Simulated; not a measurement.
## Electronic structure of BaMg2Sb2 in real space

```yaml
crystal:
  lattice:
    - [4.66221, 0.00000, 0.00000]
    - [-2.33111, 4.03759, 0.00000]
    - [0.00000, 0.00000, 7.87691]
  atoms:
    - { symbol: Ba, position: [0.00000, 0.00000, 0.00000] }
    - { symbol: Mg, position: [0.33333, 0.66667, 0.62525] }
    - { symbol: Mg, position: [0.66667, 0.33333, 0.37475] }
    - { symbol: Sb, position: [0.33333, 0.66667, 0.26392] }
    - { symbol: Sb, position: [0.66667, 0.33333, 0.73608] }
```

Space group P-3m1; changed on purpose from its base cell (volume × 0.97, shape and atoms relaxed).

Method: DFT LDA, scalar-relativistic, plane waves, PAW.

Core electrons are frozen (PAW), and the valence fields are smoothed inside the atomic spheres.

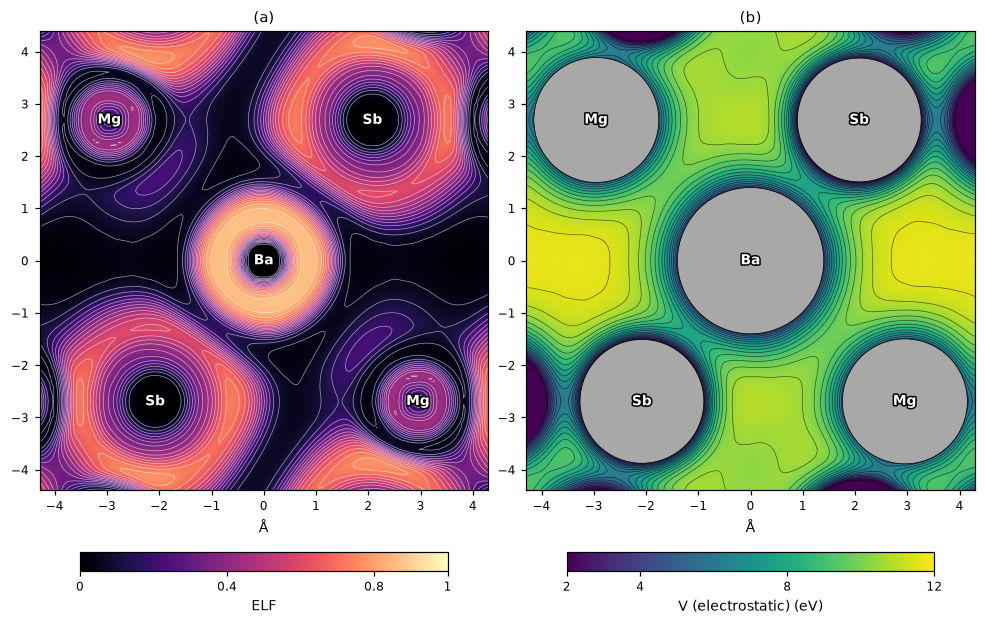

Figure 1. (a) electron localisation function; (b) electrostatic potential (local pseudopotential plus Hartree) felt by an electron on the (110) plane of the conventional cell. Grey discs cover the atomic cores in the potential map.

Question: Describe what can be read from this map.

Answer:
- The plane passes through Ba, Mg and Sb nuclei.
- Ba–Sb (3.40 Å): the ELF peaks at about 0.60 in the valence shell of Sb, 1.3 Å from its nucleus, and drops to about 0.15 between the two atoms (no shared electron pair shows on this line).
- The features right at Ba lie inside the PAW spheres, where the map follows smoothed inner orbitals and isn't to be read closely.
- Outside the cores the potential energy rises away from the atoms and is highest about 2.7 Å from the nearest atoms; its zero is arbitrary.

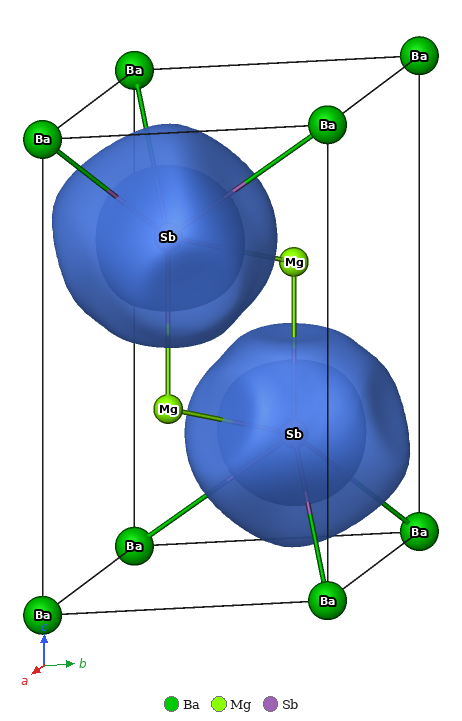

Figure 2. Isosurface of the electron localisation function at 0.55 (blue), seen slightly off an axis. Core shells and regions of very low density are left out. Sticks mark near contacts.

Question: Where are the electrons localised?

Answer: At this value the surface marks out two regions wrapped around Sb (the valence shell of each), counted in one cell of 5 atoms. Any copies at cell faces, edges or corners count once. Profiles from the grid: Mg–Sb (2.83 Å): the ELF peaks at about 0.75 in the valence shell of Sb, 1.5 Å from its nucleus, and is about 0.75 at the midpoint.

Question: Does the calculation make it a metal, or give it a gap?

Answer: It is gapped, with a Kohn–Sham gap of 0.77 eV on the k-point mesh, an upper bound to the gap of this method.

Timing: a run of the LDA fixed-volume relaxation behind this (5 atoms in its input) took 31 s of wall time on one thread of Arm Neoverse V2, with a peak memory of 0.44 GiB. Launch command: `dft run input.yaml --threads 1 --pin off --max-ram 2560MiB --backend cpu --events-out ev --progress --plain --runs-dir out`. The host was shared with other jobs. The program was a development build.
